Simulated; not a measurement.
```
CELL_PARAMETERS angstrom
2.49342 0.00000 0.00000
0.00000 5.87781 0.00000
0.00000 0.00000 4.30053
ATOMIC_POSITIONS crystal
B 0.00000 0.00000 0.00029
B 0.50000 0.50000 0.00029
B 0.50000 0.00000 0.50029
B 0.00000 0.50000 0.50029
N 0.50000 0.00000 0.16641
N 0.00000 0.50000 0.16641
N 0.00000 0.00000 0.66641
N 0.50000 0.50000 0.66641
```

Space group Fmm2; a cell that goes back to a database of computed crystals (as listed there, or changed since), not necessarily the ambient phase; computed pressure about 8 GPa in this cell.

These are results of DFT PBEsol, scalar-relativistic, plane waves, PAW, not measurements.

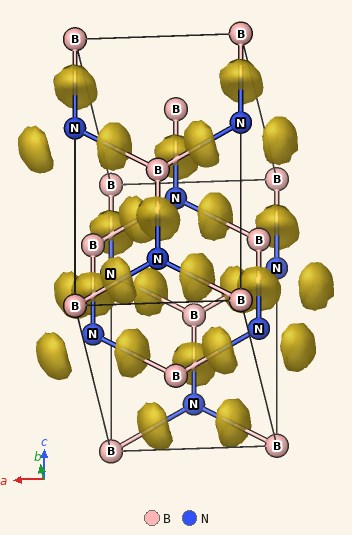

BN. Isosurface of the electron localisation function at 0.85 (yellow), seen at an oblique angle. Core shells and regions of very low density are left out. Sticks mark near contacts.

In a PAW calculation such maps are meaningful between the atoms, not at the nuclei.

> Describe the localisation domains.

At this value the surface marks out twelve regions between bonded B–N atoms (shared pairs), counted in one cell of 8 atoms. Any copies at cell faces, edges or corners count once. Profiles from the grid: B–N (1.44 Å): the ELF peaks at about 0.95 between the atoms, as expected for a shared but strongly polarised pair.

> Does the calculation make it a metal, or give it a gap?

It is gapped, with a Kohn–Sham gap of 2.6 eV at the computed k-points, an upper bound to the gap of this method.

The PBEsol cell relaxation behind this (2 atoms in its input) took 2.8 min on one thread of Intel Xeon at 2.5 GHz (Skylake/Cascade Lake), with a peak memory of 0.39 GiB. Command: `dft run input.yaml --threads 1 --pin off --max-ram 3072MiB --backend cpu --events-out ev --progress --plain --runs-dir out`. The host was shared, so the time is rough. The program was a development build.
